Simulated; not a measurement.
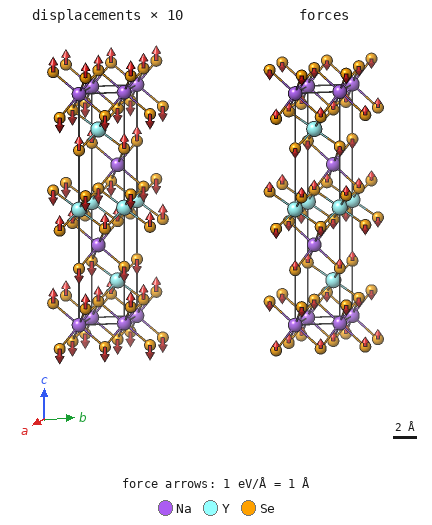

Left: a symmetric starting cell of NaYSe2, with red arrows for the displacements applied to it (without the part that the change of the cell carries along). Right: the displaced structure with the computed forces. Besides, the cell is strained by +0.2 % along c and −1.3 % across it (volume −2.3 %). Style: ball-and-stick. Shown: the conventional cell (3 times the calculation's cell), slightly off an axis. Lengths and directions refer to the drawn axes.

Level of theory: DFT LDA, scalar-relativistic, plane waves, PAW. Set-up: plane-wave cutoff 420 eV; k-point mesh 9 × 9 × 9; occupations gaussian; smearing width 0.02 eV; no spin polarisation.

**Where do the forces point?**

The Se atoms are displaced by 0.14 Å relative to the cell. No relaxation follows. The starting cell wasn't computed here and needn't be at equilibrium, so the pressure needn't be due to the change alone. The pressure is 1.0 GPa (not all of it need come from the change, since the unchanged cell can be under pressure at this level too). The largest forces, 0.93 eV/Å, act on 2 Se atoms of the calculation's cell. The forces point straight back along the displacements (cosine −1.00). Near-neighbour distances before and after: Se–Y 2.872 → 2.772 Å, Na–Se 3.018 → 3.086 Å. The space group stays R-3m (No. 166).

Run time: the LDA single point behind this (4 atoms in its input) took 22 s (wall time) on one thread (processor not recorded). Command: `dft run input.yaml --threads 1 --pin off --max-ram 1331MiB --backend cpu --events-out ev --progress --plain --runs-dir out`. The program was a development build.
